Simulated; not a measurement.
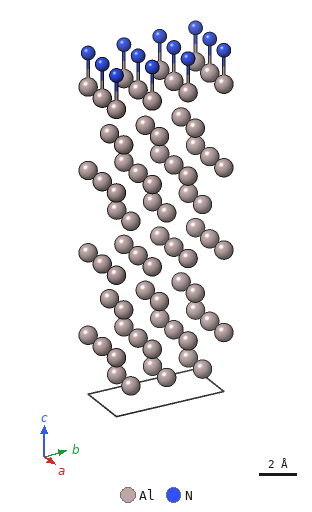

Starting structure of a slab of composition Al₈N (cut from the P6_3/mmc phase). The picture is a ball-and-stick view of the 2 × 3 repeat of the cell, outlined in the plane, without the vacuum, seen slightly off an axis.

Case: N put at a top Al site. The slab is the (0 0 1) face of Al with N on it. 4 atoms are held fixed.

These are results of DFT PBEsol, scalar-relativistic, plane waves, PAW, not measurements.

The input:
```yaml
crystal:
  lattice:
    - [2.8362844918, 0.0, 0.0]
    - [-1.4181422459, 2.4562944222, 0.0]
    - [0.0, 0.0, 35.3137615486]
  atoms:
    - { symbol: Al, position: [0.3333333333, 0.6666666667, 0.2406993655] }
    - { symbol: Al, position: [0.0, 0.0, 0.3066945262] }
    - { symbol: Al, position: [0.6666666667, 0.3333333333, 0.3726896867] }
    - { symbol: Al, position: [0.0, 0.0, 0.4386848473] }
    - { symbol: Al, position: [0.3333333333, 0.6666666667, 0.5041562487] }
    - { symbol: Al, position: [0.0, 0.0, 0.570437369] }
    - { symbol: Al, position: [0.6666666667, 0.3333333333, 0.6367922388] }
    - { symbol: Al, position: [0.0, 0.0, 0.7041304568] }
    - { symbol: "N", position: [0.0, 0.0, 0.7585001959] }
basis:
  ecutwfc: 420
kpoints:
  mp_grid: { grid: [12, 12, 1] }
hamiltonian:
  xc: pbesol
scf:
  occupations: { method: gaussian, width: 0.1 }
output:
  forces: true
  eigenvalues: true
  write_density: true
  write_potential: true
  elf: true
  volumetric_format: npy
relax:
  adjacent_minimum: "off"
  f_tol: 0.03
  max_steps: 70
  constraints: [{ sites: [0, 1, 2, 3] }]
efield:
  axis: 3
  dipole_correction: true
  ramp_width: 0.04
```

Run as
```bash
dft run input.yaml --threads 1 --pin off --max-ram 2560MiB --backend cpu --events-out ev --progress --plain --runs-dir out
```

Predict the outcome.

The largest move is that of N9, 0.35 Å along the normal (−c). Largest moves by element: N 0.35 Å, Al 0.26 Å. The cell stays as it was. Some distances before and after: Al8–N9 1.920 → 1.827 Å. The energy falls by 94.5 meV per cell of the calculation in 3 accepted moves (4 points after the start). The largest force component left free by the constraints goes from 1.2 to 0.015 eV/Å. 1 step only repeated the SCF at the same geometry. The run took 25 s on 1 thread of AMD EPYC 9R45 96-Core Processor (Zen 5), on a shared host, peak memory 0.51 GiB.

After the run, drawn alike:

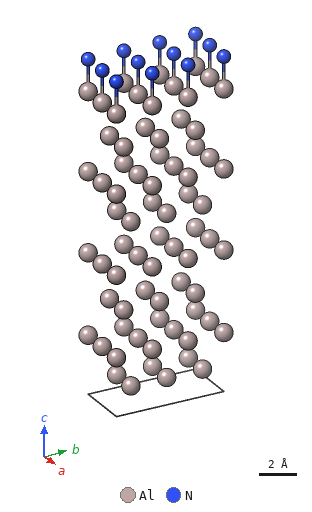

Limits of the set-up: the cell has an odd number of electrons but was run without spin polarisation; the periodic images lie only 2.8 Å apart, so the values are limited by the cell's size.
